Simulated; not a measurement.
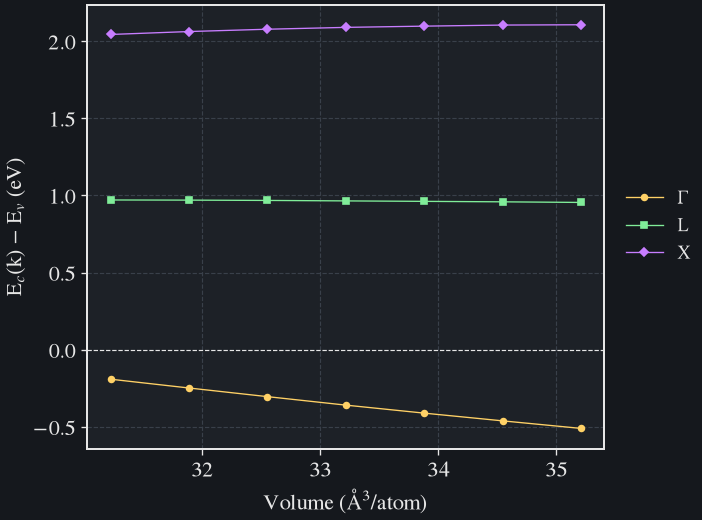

Lowest conduction level at each named k point, counted from the valence-band top at Γ. A negative value at Γ means that the s-like level, then filled, lies under the p-like triplet: the bands are inverted and there is no gap.

System: zincblende HgTe, space group F-43m, 2 atoms in the primitive cell. The cell is scaled uniformly. r2SCAN, built-in PAW, no spin polarisation, no spin-orbit coupling, 6×6×6 k mesh, 500 eV cutoff, Fermi-Dirac smearing of 0.05 eV.

**How does each level move from 31.22 Å³/atom to 35.21 Å³/atom?**

Γ falls by 0.32 eV, L stays within 0.02 eV and X rises by 0.07 eV.

**Which of these conduction levels is lowest, and does that change?**

The lowest is the one at Γ, over the whole range.

**What are the deformation potentials dE/d ln V?**

Straight lines against ln V have slopes of −2.7 eV at Γ, −0.1 eV at L and +0.5 eV at X.

The values:
| volume | Γ (eV) | L (eV) | X (eV) |
| --- | --- | --- | --- |
| 31.22 Å³/atom | −0.19 | 0.97 | 2.04 |
| 31.89 Å³/atom | −0.25 | 0.97 | 2.06 |
| 32.55 Å³/atom | −0.30 | 0.97 | 2.08 |
| 33.22 Å³/atom | −0.36 | 0.97 | 2.09 |
| 33.88 Å³/atom | −0.41 | 0.96 | 2.10 |
| 34.54 Å³/atom | −0.46 | 0.96 | 2.10 |
| 35.21 Å³/atom | −0.51 | 0.96 | 2.11 |

Spin-orbit coupling is left out, which matters for Hg and Te. The PAW data sets were made with another functional.

Wall-clock times with 2 atoms in the input: r2SCAN single point (6 runs), 4.2 to 6 s each on one thread of Intel Xeon at 2.3 GHz; r2SCAN elastic-constant run, 2.1 min on 2 threads of Intel Xeon at 2.5 GHz (Skylake/Cascade Lake). The times give a sense of scale, and aren't a controlled comparison. The hosts were shared, so the times are rough. The program was a development build.
